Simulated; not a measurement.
## SnO$_{2}$: geometry relaxation (part 2 of 3)

SnO$_{2}$ (slab, 18 atoms in the cell); DFT PBEsol, scalar-relativistic, plane waves, PAW, no spin polarisation; cutoff 420 eV, 4×6×1 k-mesh, Gaussian smearing of 0.05 eV. The structure derives from an entry of the Crystallography Open Database. The input holds or restrains some coordinates. It belongs to a series of runs on one base structure; here: upper atoms moved at random (sigma 0.25 Å), then relaxed.

Geometry of the input (Å; fractional positions):
```
6.4241  0.0000  0.0000
0.0000  4.7690  0.0000
0.0000  0.0000  21.6167
O  0.2500  0.1937  0.3470
O  0.7500  0.1937  0.3470
Sn 0.0000  0.0000  0.3897
Sn 0.5000  0.0000  0.3897
O  0.2500  0.8063  0.4324
O  0.7500  0.8063  0.4324
O  0.0000  0.3063  0.4573
O  0.5000  0.3063  0.4573
Sn 0.2489  0.5012  0.5009
Sn 0.7545  0.4965  0.5003
O  -0.0032  0.7030  0.5408
O  0.4993  0.7137  0.5406
O  0.2349  0.3029  0.5771
O  0.8161  0.2696  0.5806
Sn -0.0013  0.0861  0.6059
Sn 0.5254  0.0304  0.6047
O  0.3152  0.9140  0.6775
O  0.7224  0.9660  0.6834
```

Output, continued:
```
SCF iter   1: F=—  HF=-42423.770047 eV  |F-HF|=—  |Δ(HF+E_count)|=         —  Δρ=1.53e-4  dr2=3.09e-4  ethr=1.02e-6  p=-0.055 e·Å  D=-1.51e-2 V/Å  ΔV_dip=0.33 eV  dr2_dipole=9.02e-5  V_vac-E_F(+/−)=7.20/6.87 eV  ⟨swp⟩=2.0  Hψ=2351  notcnv=0  defer=44
efield: sawtooth ramp at fractional position 0.9952 (handed on by an earlier solve), width 0.0400; the density the first Hamiltonian is built on has a dipole p = -0.055 e·Å; the dipole correction subtracts the counter field D = -1.51e-2 V/Å, which shifts the + side's vacuum level by +0.33 eV against the − side's; the planar-averaged density in the ramp window peaks in size at 3.1e-6 e/Å³
preconditioner: auto → Resta (q_TF=auto, 2.144 Å⁻¹)  ε∞=2.0  [insulator: Δε(μ)=1.396 eV  Ē_g=17.999 eV  σ=0.050 eV  W_gap=1.00  n_scr=112 (ndim 8)  ℏωp=18.0 eV  f_vac=0.614  D(μ)=0.00/eV (n_scr^D=0)  ε∞_Penn≈2.0  vacuum switching on, ρ_ref=2.3e-2 e/Å³]
SCF iter   2: F=—  HF=-42423.769979 eV  |F-HF|=—  |Δ(HF+E_count)|=   6.75e-5  Δρ=1.42e-4  dr2=1.22e-4  ethr=1.98e-7  p=-0.048 e·Å  D=-1.32e-2 V/Å  ΔV_dip=0.29 eV  dr2_dipole=1.40e-5  V_vac-E_F(+/−)=7.17/6.88 eV  ⟨swp⟩=2.0  Hψ=1920  notcnv=0  defer=44
SCF iter   3: F=—  HF=-42423.769964 eV  |F-HF|=—  |Δ(HF+E_count)|=   1.52e-5  Δρ=6.89e-5  dr2=2.41e-5  ethr=7.79e-8  p=-0.050 e·Å  D=-1.38e-2 V/Å  ΔV_dip=0.30 eV  dr2_dipole=2.11e-6  V_vac-E_F(+/−)=7.18/6.88 eV  ⟨swp⟩=2.0  Hψ=1736  notcnv=0  defer=44
SCF iter   4: F=—  HF=-42423.769841 eV  |F-HF|=—  |Δ(HF+E_count)|=   1.23e-4  Δρ=2.80e-5  dr2=3.21e-6  ethr=1.55e-8  p=-0.050 e·Å  D=-1.36e-2 V/Å  ΔV_dip=0.29 eV  dr2_dipole=1.29e-7  V_vac-E_F(+/−)=7.17/6.88 eV  ⟨swp⟩=2.0  Hψ=1602  notcnv=0  defer=44
SCF iter   5: F=—  HF=-42423.769840 eV  |F-HF|=—  |Δ(HF+E_count)|=   4.51e-7  Δρ=1.39e-5  dr2=1.08e-6  ethr=2.06e-9  p=-0.050 e·Å  D=-1.36e-2 V/Å  ΔV_dip=0.29 eV  dr2_dipole=9.07e-9  V_vac-E_F(+/−)=7.17/6.88 eV  ⟨swp⟩=2.0  Hψ=1685  notcnv=0  defer=44
SCF iter   6: F=—  HF=-42423.769840 eV  |F-HF|=—  |Δ(HF+E_count)|=   1.37e-7  Δρ=4.24e-6  dr2=1.07e-7  ethr=6.92e-10  p=-0.050 e·Å  D=-1.36e-2 V/Å  ΔV_dip=0.29 eV  dr2_dipole=2.04e-10  V_vac-E_F(+/−)=7.17/6.88 eV  ⟨swp⟩=2.0  Hψ=1714  notcnv=0  defer=44
SCF iter   7: F=-42423.769840 eV  HF=-42423.769840 eV  |F-HF|=2.34e-9  |Δ(HF+E_count)|=   4.26e-9  Δρ=1.75e-6  dr2=1.50e-8  ethr=6.41e-11  p=-0.050 e·Å  D=-1.36e-2 V/Å  ΔV_dip=0.29 eV  dr2_dipole=2.26e-11  V_vac-E_F(+/−)=7.17/6.88 eV  ⟨swp⟩=18.5  Hψ=11126  notcnv=0
SCF 8 converged in 7 iterations: F = -42423.769840 eV  dr2 = 1.50e-8
relax step   8: F+E_penalty+E_count = -42423.76984023 eV  Δ(F+E_penalty+E_count) = -1.906e-4 eV  max|allowed force component| = 2.872e-3 eV/Å  Δτ_max = 0.0022 Å  (7 SCF iters, accepted)
```

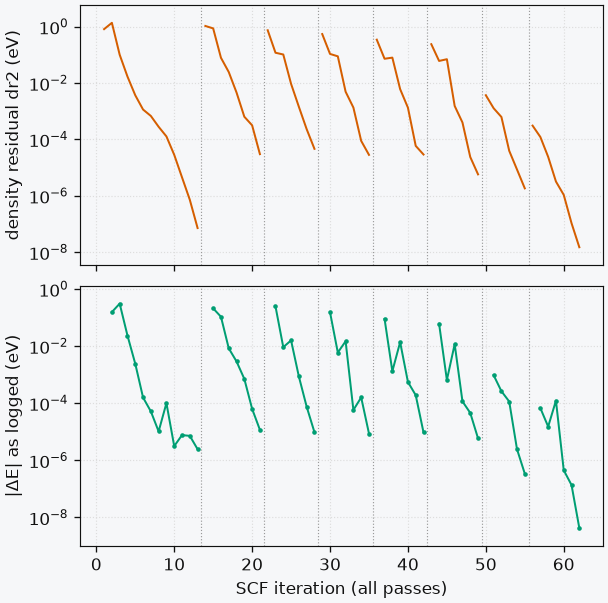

Figure 1. Convergence of the self-consistent field: density residual dr2 and size of the energy change against the SCF iteration. The dotted lines part the SCF passes of the relaxation: geometry steps, rejected trials and re-solves on a re-selected basis. The 8 passes take 6 to 13 iterations each, 62 in all.

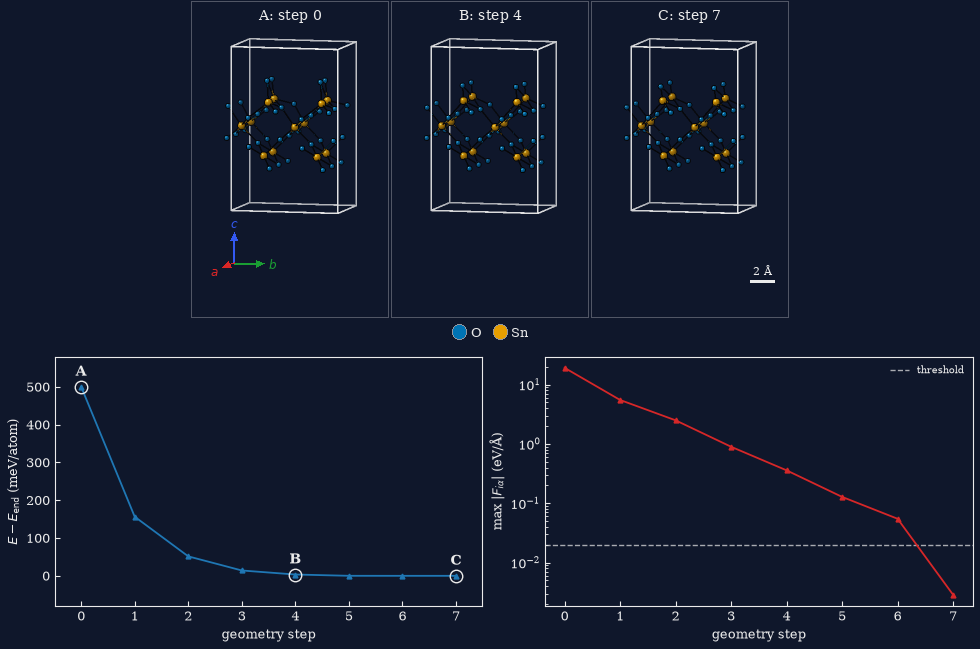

Figure 2. Frames of the restrained relaxation (ball-and-stick view of the 1 × 2 repeat of the cell, with the vacuum cut short (origin shifted), with bonded neighbours outside it, seen slightly off an axis) above the curves, on which the letters mark them (the first geometry is step 0 here and step 1 in the log).

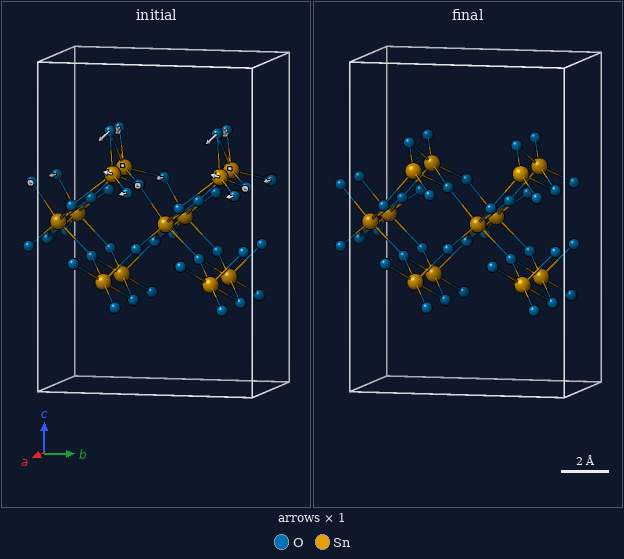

Figure 3. Before (left) and after (right) the restrained relaxation, at one scale (ball-and-stick view of the 1 × 2 repeat of the cell, with the vacuum cut short (origin shifted), with bonded neighbours outside it, seen slightly off an axis). The white arrows give the displacements, at true length. After 7 geometry steps the energy has fallen by 500 meV per atom. Largest force component left free by the constraints: 19 eV/Å at the start, 0.0029 eV/Å at the end. The atom that moves furthest is O18 (0.75 Å). Largest moves by element: O 0.75 Å, Sn 0.51 Å. The cell doesn't change. Distances before and after: Sn15–O17 2.684 → 2.009 Å, O14–Sn15 1.562 → 2.136 Å, Sn15–O18 2.508 → 2.009 Å, O11–Sn15 2.306 → 2.031 Å. New near contacts form: Sn15–O17 (2.68 → 2.01 Å). Among the angles that change: O17–Sn16–O18 75.6° → 106.2°, O13–Sn16–O18 138.6° → 164.9°, Sn15–O18–Sn16 81.6° → 106.2°. (Atoms are counted from 1 in the order of the input.)

```
WARN: The output density's exchange-correlation potential varies sharply where the density is thin. Do not read a vacuum level from v_tot or v_xc, or from such a field of the output density. On a cell that repeats whose density bears no net charge and no dipole along the vacuum's axis use v_es (v_loc + v_h of the components); under efield.dipole_correction with no amplitude use v_es + v_field, which holds any external_charges[].barrier, or the levels of the report's work_function block, which leave it out; under a non-zero efield.amplitude the vacuum is tilted and has no level; on a cell that repeats and bears such a dipole with no correction it is tilted too, and efield.dipole_correction with no amplitude gives each side of its ramp a level where efield: is served; in a cell that repeats whose density bears a net charge (total_charge, or a fill off its count) it is curved and has none; of a slab under crystal.periodic whose density bears no net charge use v_es, which has a level on each side, short of where the two are joined; of another it falls or rises all the way out and has none; of a slab beside external_charges read slab_vacuum_level instead, which it has where they leave it neutral. The grid or the basis barely resolves most such structure, and the values can differ between equally converged runs; as a rule a tighter scf.convergence.dr2_threshold does not remove it. Where the density itself ripples (under the LDA too) a higher basis.ecutwfc lessens it. The files hold the spikes' plane waves up to the density's cutoff. Files: v_tot_of_output_density and the like, and their columns of v_z.tsv (output.write_potential); v_xc_of_output_density and the like, and their columns of v_comp_z.tsv (output.write_potential_components). Measured: with its Gaussian average of σ = 0.25 Å subtracted twice, the exchange-correlation potential is over 0.1 eV at 952 of the grid points where the equally averaged density (valence and model cores) is under 1e-3 e/Å³, and 0.387 eV at the most among them, at an averaged density of 1.0e-3 e/Å³. The input density's (outcome.potential() and, of a run that writes arrays, v_tot and v_xc) is over 0.1 eV, so measured, at 909 points of its own thin density, 0.388 eV at the most. See output.write_potential in the manual, Limitations
SCF converged after 7 iterations
Free energy (F): -42423.769840 eV
Harris-Foulkes:  -42423.769840 eV  (|F-HF|=2.34e-9)
Internal energy: -42423.769840 eV  (E = F + TS)
E sigma→0 (E₀):  -42423.769840 eV
Fermi energy:    -1.400782 eV
Dipole field:    D = -0.013567 V/Å  (p = -0.049654 e·Å, saw-weighted, corrected)
Work function:   Φ+ = 7.1732 eV   Φ− = 6.8799 eV
Levels:          The Fermi level and band energies are counted from a zero that moves with the ramp; work functions are not
--- Per-component energies (eV) ---
  E_band       = -2119.485217
  E_kinetic    = 3218.435484
  E_local      = -123586.077948  (includes V_loc(G=0)·N_el)
  E_nonlocal   = 413.560403
  E_hartree    = 61079.492302
  E_xc         = -3127.131841
  E_vxc        = -1678.476763  (∫ρ·V_xc dr)
  E_paw        = -26275.815179  (= ΣΔE_a)
  E_vpaw       = -2645.292474  (= ΣTr[D̂ρ^β])
  E_aug_tail   = 0.029106  (compensation charges beyond the density's cutoff)
  E_efield     = 0.000337  (sawtooth field / dipole correction)
  E_vefield    = -0.647063  (∫n·V_field dr)
  E_ewald      = 45851.605001
  E_core_change = 2.132493  (= ΣΔE_core)
  E_smearing   = -0.000000  (= −TS)
  E_closure    = 0.000000  (closes the sum)
  Σ components = -42423.769840   (vs F -42423.769840, Δ=0.00e0)
--- Forces (eV/Å), atoms counted from 1 ---
  atom   1  O     -0.00001270    -1.32321950     0.22858446
  atom   2  O     -0.00000104    -1.32314045     0.22861076
  atom   3  Sn     0.00013524     2.17153161    -0.45041610
  atom   4  Sn    -0.00014689     2.17155166    -0.45038769
  atom   5  O      0.00005949    -0.81719650     0.03129311
  atom   6  O      0.00005074    -0.81691537     0.03080579
  atom   7  O      0.00071681    -0.03244646     0.19087304
  atom   8  O     -0.00042267    -0.03240430     0.19085437
  atom   9  Sn     0.00021455     0.00287158    -0.00041119
  atom  10  Sn    -0.00019879     0.00283835     0.00005507
  atom  11  O     -0.00000499     0.00037398    -0.00036169
  atom  12  O      0.00001864     0.00045734    -0.00036904
  atom  13  O     -0.00002372    -0.00029884     0.00036085
  atom  14  O      0.00019666    -0.00020242     0.00098542
  atom  15  Sn    -0.00060045    -0.00147499    -0.00061219
  atom  16  Sn     0.00020457    -0.00182259    -0.00076898
  atom  17  O      0.00011536     0.00022223     0.00069167
  atom  18  O     -0.00030066    -0.00065048     0.00016804
  max |Σ_I F_I| component: 7.48e-5 eV/Å
--- Band table (eV; the first three rows and the last of 14) ---
  k-point 0: bands = ["-23.0440", "-23.0092", "-22.9060", "-22.7376", "-22.7134", "-22.4665", "-22.3723", "-22.2758", "-22.1880", "-22.1555", "-22.1400", "-22.1077", "-22.1013", "-22.0989", "-22.0950", "-22.0864", "-22.0584", "-22.0201", "-22.0179", "-22.0090", "-22.0035", "-21.9959", "-21.9936", "-21.9588", "-21.9536", "-21.9125", "-21.9076", "-21.9014", "-21.8622", "-21.7789", "-20.6485", "-19.8137", "-19.3848", "-19.1392", "-18.8333", "-18.6854", "-18.0339", "-17.8149", "-17.6967", "-17.6161", "-16.8497", "-16.7508", "-9.6324", "-9.1968", "-9.0457", "-8.8338", "-7.9188", "-6.9567", "-6.8493", "-6.1826", "-5.8371", "-5.8243", "-5.7480", "-5.7369", "-5.4734", "-5.4574", "-4.8585", "-4.7814", "-4.5377", "-4.2083", "-4.1713", "-3.8031", "-3.7755", "-3.5941", "-3.4505", "-3.4247", "-3.3718", "-3.1142", "-2.9841", "-2.8968", "-2.7886", "-2.7205", "-2.6638", "-2.5463", "-2.4138", "-2.3830", "-2.2322", "-2.0963", "-0.7052", "0.2702", "1.7773", "2.2333", "2.7326", "3.8267", "3.9224", "4.0642", "4.5306", "4.7476", "5.4582", "5.6447", "5.7501", "5.7831", "5.9138", "6.3293", "6.4124", "6.6302"]
  k-point 1: bands = ["-23.0173", "-23.0112", "-22.9071", "-22.7530", "-22.7152", "-22.5114", "-22.3763", "-22.2741", "-22.1860", "-22.1534", "-22.1404", "-22.1076", "-22.1015", "-22.0971", "-22.0953", "-22.0856", "-22.0716", "-22.0226", "-22.0194", "-22.0094", "-22.0033", "-21.9955", "-21.9931", "-21.9608", "-21.9529", "-21.9109", "-21.9075", "-21.9012", "-21.8615", "-21.7782", "-20.5402", "-19.6749", "-19.3617", "-19.1348", "-18.8642", "-18.8081", "-18.0788", "-17.8649", "-17.6864", "-17.6268", "-16.8575", "-16.7606", "-9.4440", "-9.3033", "-9.2457", "-8.7631", "-7.7692", "-6.8350", "-6.7600", "-6.4871", "-6.3438", "-5.9629", "-5.6679", "-5.6572", "-5.4297", "-5.1122", "-4.8469", "-4.7129", "-4.4777", "-4.3175", "-4.1421", "-3.9794", "-3.7196", "-3.5060", "-3.4342", "-3.3969", "-3.3812", "-3.1563", "-2.9426", "-2.8972", "-2.8457", "-2.7178", "-2.6711", "-2.5582", "-2.4204", "-2.3534", "-2.2275", "-2.1105", "-0.3813", "0.4040", "1.6784", "2.2376", "2.6439", "3.6303", "4.0381", "4.0869", "4.5125", "4.5394", "5.4258", "5.6499", "5.7192", "5.7859", "5.8554", "6.2496", "6.6872", "6.8160"]
  k-point 2: bands = ["-23.0150", "-22.9422", "-22.9095", "-22.7841", "-22.7189", "-22.6244", "-22.3824", "-22.2708", "-22.1867", "-22.1494", "-22.1410", "-22.1078", "-22.1018", "-22.0959", "-22.0948", "-22.0878", "-22.0840", "-22.0319", "-22.0156", "-22.0099", "-22.0029", "-21.9980", "-21.9871", "-21.9662", "-21.9514", "-21.9077", "-21.9074", "-21.9008", "-21.8606", "-21.7769", "-20.2386", "-19.3480", "-19.3144", "-19.2512", "-19.1245", "-18.7582", "-18.3579", "-17.8778", "-17.6722", "-17.6496", "-16.8733", "-16.7811", "-9.4946", "-9.4877", "-8.9289", "-8.7594", "-7.4769", "-7.1128", "-6.9926", "-6.5821", "-6.4162", "-6.0772", "-5.6737", "-5.5752", "-5.4503", "-4.8509", "-4.7620", "-4.7566", "-4.5579", "-4.4786", "-4.1580", "-4.1235", "-3.5953", "-3.4603", "-3.3768", "-3.3358", "-3.2161", "-3.2069", "-3.0074", "-2.8960", "-2.7537", "-2.7133", "-2.6832", "-2.5762", "-2.4171", "-2.3301", "-2.2358", "-2.1547", "0.2314", "0.6892", "1.5004", "2.1838", "2.4672", "3.3254", "4.0955", "4.1881", "4.3839", "4.4710", "5.1500", "5.3540", "5.6269", "5.9527", "6.2255", "6.5576", "7.2818", "7.2906"]
  k-point 13: bands = ["-22.7659", "-22.7658", "-22.7344", "-22.7344", "-22.5930", "-22.5930", "-22.4292", "-22.4291", "-22.3512", "-22.3512", "-22.3020", "-22.3020", "-22.0913", "-22.0913", "-22.0648", "-22.0647", "-22.0387", "-22.0386", "-22.0179", "-22.0178", "-22.0100", "-22.0100", "-21.9742", "-21.9742", "-21.9613", "-21.9613", "-21.9516", "-21.9516", "-21.9063", "-21.9063", "-19.5041", "-19.5040", "-19.3894", "-19.3894", "-18.8189", "-18.8187", "-18.1849", "-18.1848", "-17.4059", "-17.4058", "-17.2460", "-17.2459", "-8.8763", "-8.8763", "-8.5016", "-8.5016", "-8.0688", "-8.0687", "-6.6189", "-6.6189", "-5.9106", "-5.9104", "-5.7335", "-5.7334", "-5.1715", "-5.1712", "-4.9485", "-4.9483", "-4.7490", "-4.7489", "-4.4580", "-4.4579", "-3.8269", "-3.8268", "-3.5718", "-3.5717", "-3.2517", "-3.2517", "-2.9807", "-2.9806", "-2.6391", "-2.6390", "-2.6083", "-2.6081", "-2.4420", "-2.4419", "-2.2062", "-2.2062", "1.2463", "1.2463", "1.9325", "1.9328", "2.8733", "2.8741", "4.7485", "4.7487", "5.0716", "5.0716", "6.0487", "6.0488", "6.1553", "6.1557", "6.5451", "6.5457", "7.2539", "7.2540"]
```

The PBEsol relaxation behind this (18 atoms in its input) took 4.5 min of wall time on 4 threads of AMD EPYC 7R43 (Zen 3), with a peak memory of 1.9 GiB. Launch command: `dft run input.yaml --threads 4 --pin off --max-ram 10240MiB --backend cpu --events-out ev --progress --plain --runs-dir out`. The host was shared with other jobs. The program was a development build.
